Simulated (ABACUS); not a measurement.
# Electronic-structure run of WS2 (part 2 of 3)

The same run, continued: WS2 (P-6m2, 3 atoms in the cell); Kohn-Sham DFT of a periodic cell, r2SCAN, SG15 ONCV 1.2 PBE (ABACUS 3.10.1); cutoff 1170.09 eV, 6×6×1 k-mesh, fermi-dirac of 0.05 eV. The structure derives from a Materials Project entry. The run did not end well. The run did not end well; see the last part.

Geometry of the input (Å; fractional positions):
```
3.1835  0.0000  0.0000
-1.5918  2.7570  0.0000
0.0000  0.0000  16.9506
W  0.0000  0.0000  0.0000
S  0.3333  0.6667  0.0920
S  0.3333  0.6667  0.9080
```

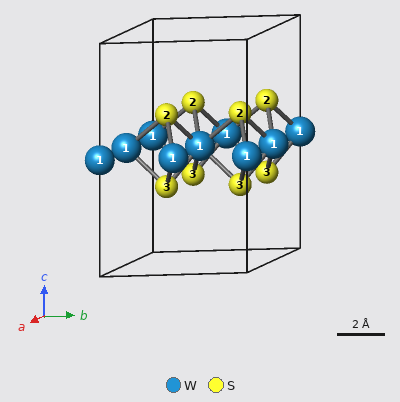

*The structure as given in the input (ball-and-stick view of the 2 × 2 repeat of the cell, with the vacuum cut short, seen slightly off an axis; atoms are numbered from 1 in the order of the input). An atom can appear more than once, as a periodic image.*

What the program printed, continued:
```
 Density error is 4477.5073761
                          Error Threshold = 0.000200481720523
----------------------------------------------------------
     Energy           Rydberg                 eV
----------------------------------------------------------
 E_KohnSham     1061.7152615448      14445.3772105695
 E_Harris       -13485.1770855968    -183475.2469031496
 E_Fermi        -85.6861451893       -1165.8198142292
----------------------------------------------------------

 PW ALGORITHM --------------- ION=   1  ELEC=   4--------------------------------

 Density error is 4504.8653434
                          Error Threshold = 0.000200481720523
----------------------------------------------------------
     Energy           Rydberg                 eV
----------------------------------------------------------
 E_KohnSham     1181.2081122551      16071.1608504936
 E_Harris       -22449.1105074951    -305435.8179336057
 E_Fermi        -30.9794639743       -421.4972310357
----------------------------------------------------------

 PW ALGORITHM --------------- ION=   1  ELEC=   5--------------------------------

 Density error is 4420.75877261
                          Error Threshold = 0.000200481720523
----------------------------------------------------------
     Energy           Rydberg                 eV
----------------------------------------------------------
 E_KohnSham     1502.0616814613      20436.5976153352
 E_Harris       -44074.4964139705    -599664.2877105657
 E_Fermi        -5.4246526894        -73.8061862463
----------------------------------------------------------

 PW ALGORITHM --------------- ION=   1  ELEC=   6--------------------------------

 Density error is 1643.97943637
                          Error Threshold = 0.000200481720523
----------------------------------------------------------
     Energy           Rydberg                 eV
----------------------------------------------------------
 E_KohnSham     459.9250285089       6257.6010405335
 E_Harris       -3648.7994620127     -49644.4635427068
 E_Fermi        -1.9035781640        -25.8995096182
----------------------------------------------------------

 PW ALGORITHM --------------- ION=   1  ELEC=   7--------------------------------

 Density error is 4450.68150063
                          Error Threshold = 0.000200481720523
----------------------------------------------------------
     Energy           Rydberg                 eV
----------------------------------------------------------
 E_KohnSham     -396.1329985469      -5389.6659460642
 E_Harris       -13686.6737009244    -186216.7489993199
 E_Fermi        -53.8433991785       -732.5770285160
----------------------------------------------------------

 PW ALGORITHM --------------- ION=   1  ELEC=   8--------------------------------

 Density error is 4364.58511847
                          Error Threshold = 0.000200481720523
----------------------------------------------------------
     Energy           Rydberg                 eV
----------------------------------------------------------
 E_KohnSham     1208.8157539027      16446.7820852424
 E_Harris       -20398.1303240274    -277530.8009533589
 E_Fermi        -74.6280538065       -1015.3667624192
----------------------------------------------------------

 PW ALGORITHM --------------- ION=   1  ELEC=   9--------------------------------

 Density error is 4476.88949678
                          Error Threshold = 0.000200481720523
----------------------------------------------------------
     Energy           Rydberg                 eV
----------------------------------------------------------
 E_KohnSham     2054.7268114653      27955.9924692995
 E_Harris       -54284.9416927854    -738584.5226196467
 E_Fermi        -49.7535240580       -676.9314227692
----------------------------------------------------------

 PW ALGORITHM --------------- ION=   1  ELEC=  10--------------------------------

 Density error is 4298.05143537
                          Error Threshold = 0.000200481720523
----------------------------------------------------------
     Energy           Rydberg                 eV
----------------------------------------------------------
 E_KohnSham     2319.5100730279      31558.5535615762
 E_Harris       -73936.6927465589    -1005960.3126284713
 E_Fermi        -129.4657923399      -1761.4724719073
----------------------------------------------------------

 PW ALGORITHM --------------- ION=   1  ELEC=  11--------------------------------

 Density error is 208.167086846
                          Error Threshold = 0.000200481720523
----------------------------------------------------------
     Energy           Rydberg                 eV
----------------------------------------------------------
 E_KohnSham     -604.8670878069      -8229.6389268404
 E_Harris       -111.5094058115      -1517.1632996311
 E_Fermi        -6.4760266511        -88.1108628544
----------------------------------------------------------

 PW ALGORITHM --------------- ION=   1  ELEC=  12--------------------------------

 Density error is 70.1859436494
                          Error Threshold = 0.000200481720523
----------------------------------------------------------
     Energy           Rydberg                 eV
----------------------------------------------------------
 E_KohnSham     -599.0781946999      -8150.8769954725
 E_Harris       -236.4882053478      -3217.5871025236
 E_Fermi        -5.5016504928        -74.8537951061
----------------------------------------------------------

 PW ALGORITHM --------------- ION=   1  ELEC=  13--------------------------------

 Density error is 30.9741289503
                          Error Threshold = 0.000200481720523
----------------------------------------------------------
     Energy           Rydberg                 eV
----------------------------------------------------------
 E_KohnSham     -593.1577896434      -8070.3257522350
 E_Harris       -370.7649803380      -5044.5163514543
 E_Fermi        -4.6414242940        -63.1498172339
----------------------------------------------------------

 PW ALGORITHM --------------- ION=   1  ELEC=  14--------------------------------

 Density error is 33.8996801826
                          Error Threshold = 0.000200481720523
----------------------------------------------------------
     Energy           Rydberg                 eV
----------------------------------------------------------
 E_KohnSham     -589.8128068578      -8024.8149266393
 E_Harris       -286.4216486011      -3896.9664515285
 E_Fermi        -4.3509015225        -59.1970521431
----------------------------------------------------------

 PW ALGORITHM --------------- ION=   1  ELEC=  15--------------------------------

 Density error is 14.3892734043
                          Error Threshold = 0.000200481720523
----------------------------------------------------------
     Energy           Rydberg                 eV
----------------------------------------------------------
 E_KohnSham     -588.7678174840      -8010.5971168064
 E_Harris       -427.5352928297      -5816.9160785830
 E_Fermi        -3.5705576851        -48.5799295549
----------------------------------------------------------

 PW ALGORITHM --------------- ION=   1  ELEC=  16--------------------------------

 Density error is 6.32694573812
                          Error Threshold = 0.000200481720523
----------------------------------------------------------
     Energy           Rydberg                 eV
----------------------------------------------------------
 E_KohnSham     -588.3904062896      -8005.4621740736
 E_Harris       -467.9413309226      -6366.6684302503
 E_Fermi        -2.5685645379        -34.9471133960
----------------------------------------------------------

 PW ALGORITHM --------------- ION=   1  ELEC=  17--------------------------------

 Density error is 5.53149226968
                          Error Threshold = 0.000200481720523
----------------------------------------------------------
     Energy           Rydberg                 eV
----------------------------------------------------------
 E_KohnSham     -587.8031786130      -7997.4725316492
 E_Harris       -457.1529540493      -6219.8850326032
 E_Fermi        -2.3797525943        -32.3781951126
----------------------------------------------------------

 PW ALGORITHM --------------- ION=   1  ELEC=  18--------------------------------

 Density error is 5.02112859199
                          Error Threshold = 0.000200481720523
----------------------------------------------------------
     Energy           Rydberg                 eV
----------------------------------------------------------
 E_KohnSham     -587.1048632721      -7987.9714640121
 E_Harris       -458.7373208926      -6241.4414493941
 E_Fermi        -2.2141375472        -30.1248867981
----------------------------------------------------------

 PW ALGORITHM --------------- ION=   1  ELEC=  19--------------------------------

 Density error is 4.1367160575
                          Error Threshold = 0.000200481720523
----------------------------------------------------------
     Energy           Rydberg                 eV
----------------------------------------------------------
 E_KohnSham     -587.7611814048      -7996.9011303165
 E_Harris       -471.3787338899      -6413.4366969283
 E_Fermi        -1.9857699137        -27.0177857434
----------------------------------------------------------

 PW ALGORITHM --------------- ION=   1  ELEC=  20--------------------------------

 Density error is 3.34236763971
                          Error Threshold = 0.000200481720523
----------------------------------------------------------
     Energy           Rydberg                 eV
----------------------------------------------------------
 E_KohnSham     -584.8427165774      -7957.1933792517
 E_Harris       -492.6174417185      -6702.4041415551
 E_Fermi        -1.8244665079        -24.8231403175
----------------------------------------------------------

 PW ALGORITHM --------------- ION=   1  ELEC=  21--------------------------------

 Density error is 1.77805816495
                          Error Threshold = 0.000200481720523
----------------------------------------------------------
     Energy           Rydberg                 eV
----------------------------------------------------------
 E_KohnSham     -561.6284324071      -7641.3468395443
 E_Harris       -614.4685831467      -8360.2739727815
 E_Fermi        -1.0075541387        -13.7084773291
----------------------------------------------------------

 PW ALGORITHM --------------- ION=   1  ELEC=  22--------------------------------

 Density error is 204.287199894
                          Error Threshold = 0.000200481720523
----------------------------------------------------------
     Energy           Rydberg                 eV
```

The r2SCAN band structure behind this (3 atoms in its input) was stopped at its time limit on 4 MPI ranks of Intel Xeon 6975P-C (Granite Rapids). Command: `OMP_NUM_THREADS=1 mpirun -np 4 abacus > log`.
